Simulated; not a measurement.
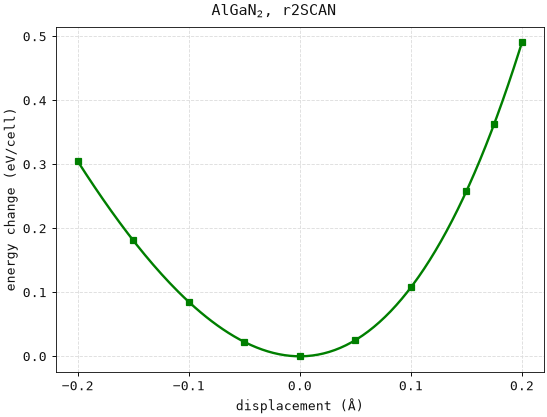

Method: all atoms of one element of a crystal moved along a line, all else fixed, by plane-wave density functional theory with PAW datasets, free energies less that of the undisturbed cell; scalar-relativistic. Level: r2SCAN, no spin polarisation.

- wave cutoff: 500 eV
- k mesh: 8×8×6
- occupations: cold smearing
- smearing width: 0.2 eV
- k shift: (0, 0, 0) (mesh steps)
- start: as given
- moved element: Al
- direction: (0, −0.8303, 0.5573) (Cartesian unit vector)

The given structure:
```xyz
4
Lattice="3.1409 0.0000 0.0000 0.0000 3.1409 0.0000 0.0000 0.0000 4.4238" Properties=species:S:1:pos:R:3 pbc="T T T"
Al    1.5704    1.5704    2.2119
Ga    0.0000    0.0000    0.0000
N     1.5704    0.0000    3.2660
N     0.0000    1.5704    1.1579
```

**Figure.** Energy change against displacement for AlGaN₂, space group P-4m2 (No. 115).

The energy rises on both sides of the starting structure, which is therefore a minimum along this path. The energy change is 0.3049 eV/cell at displacement −0.200 Å and 0.4907 eV/cell at 0.200 Å; the lowest computed point is at displacement 0.000 Å (0.0000 eV/cell), and no other minimum shows. The harmonic force constant k (E = k x²/2 near the start) is 19.1 eV/Å².

Note: reference crystal is not relaxed.

Timing: 10 of the runs behind this (r2SCAN single point; inputs of 4 atoms) took 13 to 31 s of wall time each (median 21 s), on one thread of Intel Xeon Platinum 8375C (Ice Lake). Launch command: `dft run input.yaml --threads 1 --pin off --max-ram 2560MiB --backend cpu --events-out ev --progress --plain --runs-dir out`. The hosts were shared with other jobs. The program was a development build.
